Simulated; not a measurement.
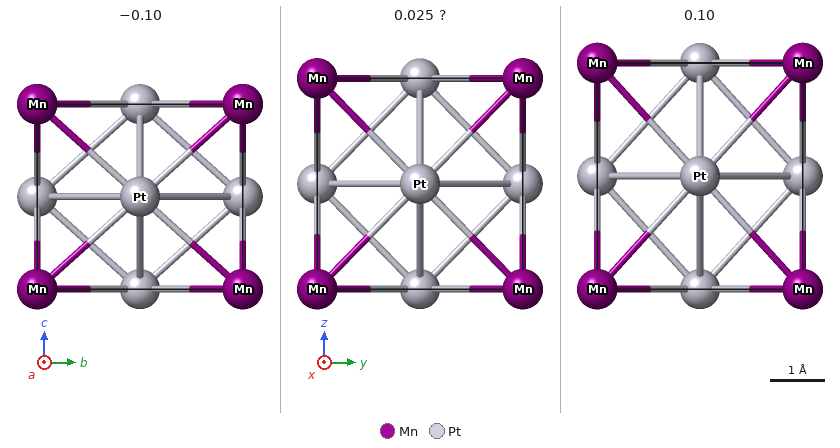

Energy scan for crystalline MnPt3 (Pm-3m), in which the cell is strained along z alone, with the atoms kept at their fractional coordinates. x, y and z are the Cartesian axes of the input. A ball-and-stick model of the cell of the calculation, seen along the a axis.

Method: DFT PBEsol, scalar-relativistic, plane waves, PAW. (plane-wave cutoff 420 eV; k-point mesh 12 × 12 × 12; occupations gaussian; smearing width 0.15 eV; collinear spin). Energies (free energies at the smearing named) are counted from the relaxed crystal.

| strain | ΔE (meV/atom) |
| --- | --- |
| −0.100 | 194.0 |
| −0.050 | 44.2 |
| 0.000 | 0.0 |
| 0.025 | ? |
| 0.075 | 76.9 |
| 0.100 | 129.3 |

Question: One row is withheld. What is its energy?

Answer: A straight line between the two neighbours gives 25.6 meV/atom. A cubic through the four nearest rows (−0.050, 0.000, 0.075, 0.100) gives, with Lagrange weights, (−0.1000)(44.2) + (0.7500)(0.0) + (0.6000)(76.9) + (−0.2500)(129.3) = 9.4 meV/atom. The calculation gives 9.5 meV/atom, so the cubic is 0.1 meV/atom too low and the straight line 16.1 meV/atom too high, as the curve bends upwards here.

The whole profile:

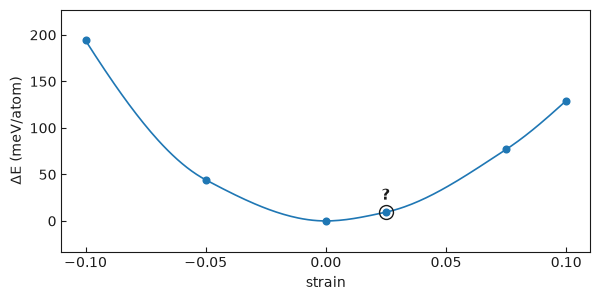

Cost: 6 of the runs behind this (PBEsol single point; inputs of 4 atoms) took 39 to 80 s of wall time each (median 76 s), on one thread of Intel Xeon Platinum 8375C (Ice Lake). Launch command: `dft run input.yaml --threads 1 --pin off --max-ram 2560MiB --backend cpu --events-out ev --progress --plain --runs-dir out`. The hosts were shared, and the program was a development build.
